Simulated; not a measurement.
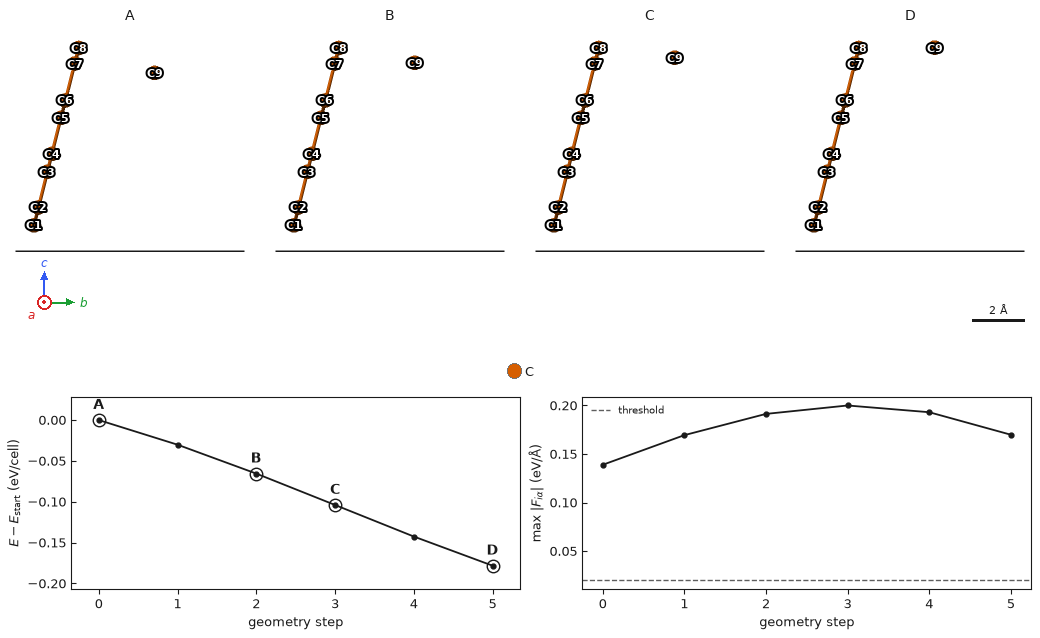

Frames of a constrained relaxation of a slab of composition C (cut from the P6/mmm phase), marked on the history of the run. A ball-and-stick model of the 3 × 1 repeat of the cell, outlined in the plane, without the vacuum, seen along the a axis.

Case: C over the place (3/6, 2/6) of the surface cell, its height relaxed. The slab is the (1 0 1) face of C with C on it. 8 atoms are held fixed.

These are results of DFT PBEsol, scalar-relativistic, plane waves, PAW, not measurements.

The input:
```yaml
crystal:
  lattice:
    - [2.4588140226, 0.0, 0.0]
    - [-1.2294070113, 8.7848638378, 0.0]
    - [0.0, 0.0, 25.8863084286]
  atoms:
    - { symbol: C, position: [0.039169795, 0.0783395899, 0.3283589092] }
    - { symbol: C, position: [0.5489622436, 0.0979244873, 0.3549610354] }
    - { symbol: C, position: [0.5685471411, 0.1370942823, 0.4081652878] }
    - { symbol: C, position: [0.0783395899, 0.1566791797, 0.4347674139] }
    - { symbol: C, position: [0.0983391528, 0.1966795219, 0.4884477367] }
    - { symbol: C, position: [0.6080958882, 0.2161929013, 0.5144630978] }
    - { symbol: C, position: [0.6288531168, 0.2577114228, 0.5695621573] }
    - { symbol: C, position: [0.1376152981, 0.275236241, 0.5927073799] }
    - { symbol: C, position: [0.6376152981, 0.6085695743, 0.5556221384] }
basis:
  ecutwfc: 420
kpoints:
  mp_grid: { grid: [12, 4, 1] }
hamiltonian:
  xc: pbesol
scf:
  occupations: { method: gaussian, width: 0.1 }
output:
  forces: true
  eigenvalues: true
  write_density: true
  write_potential: true
  elf: true
  volumetric_format: npy
relax:
  adjacent_minimum: "off"
  f_tol: 0.02
  max_steps: 25
  constraints: [{ sites: [0, 1, 2, 3, 4, 5, 6, 7] }, { site: 8, fix: xy }]
efield:
  axis: 3
  dipole_correction: true
  ramp_width: 0.04
```

Launched with:
```bash
dft run input.yaml --threads 2 --pin off --max-ram 5120MiB --backend cpu --events-out ev --progress --plain --runs-dir out
```

Q: What happens along the run?

A: The run was cut off at its time limit before the relaxation converged, so the last structure is only a point on the way. The atom that moves furthest is C9 (0.98 Å along the normal (+c)). The lattice vectors keep their values. After 5 geometry steps the energy has fallen by 0.178 eV per cell of the calculation. The largest force component left free by the constraints goes from 0.14 to 0.17 eV/Å. The run took 3.9 min on 2 threads of Intel(R) Xeon(R) Processor @ 2.50GHz (Skylake/Cascade Lake), on a shared host, peak memory 0.81 GiB. From step 0 to 2: C9 moves most (0.39 Å), energy −65.5 meV per cell of the calculation. From step 2 to 3: C9 moves most (0.20 Å), energy −38.4 meV per cell of the calculation. From step 3 to 5: C9 moves most (0.39 Å), energy −74.3 meV per cell of the calculation.

```tsv
step	E − E(0), meV/atom	largest force component, eV/Å
0	0.00	0.1389
1	-3.35	0.1694
2	-7.28	0.1913
3	-11.55	0.2000
4	-15.84	0.1931
5	-19.80	0.1699
```

Limits of the set-up: the periodic images lie only 2.5 Å apart, so the values are limited by the cell's size.
